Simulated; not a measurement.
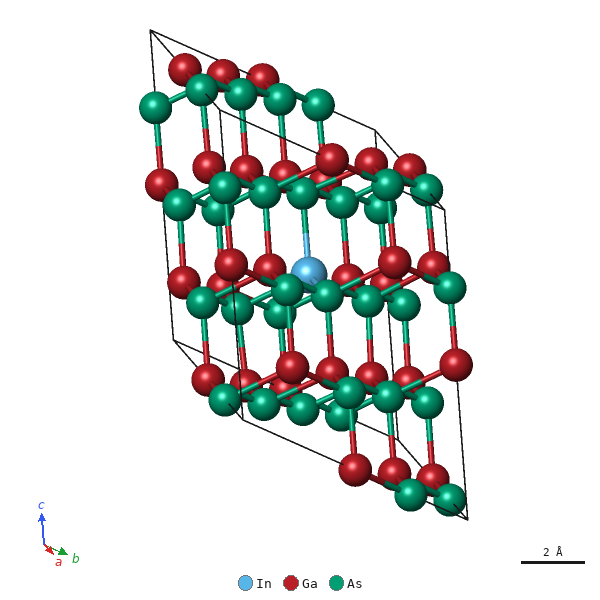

View slightly off an axis, drawn as a ball-and-stick model. Thin lines show the supercell, with boundary atoms drawn in all their periodic places. The host is GaAs, in a cell of 32 sites, and the cell is neutral.

### How does this supercell depart from the perfect host?

Indium on a gallium site (a substitutional impurity). It is bonded to four As in a tetrahedral arrangement at about 2.6 Å.

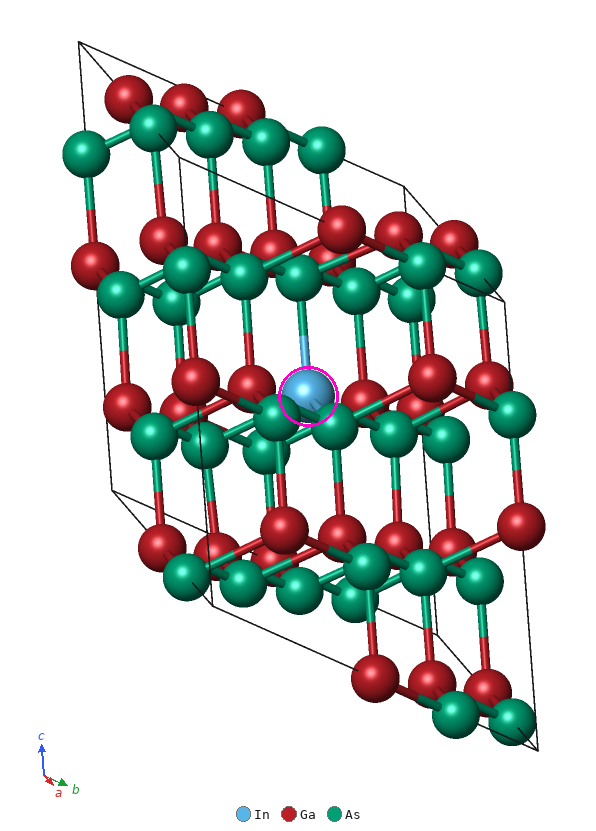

The same cell with a ring at the defect's site.

The atoms were relaxed in the host's cell with DFT PBE, scalar-relativistic, plane waves, PAW.

Time and hardware: the PBE relaxation behind this (32 atoms in its input) took 83 s (wall time) on 8 threads of Arm Neoverse V1, with a peak memory of 3.6 GiB. The machine was shared with other jobs. The program was a development build.
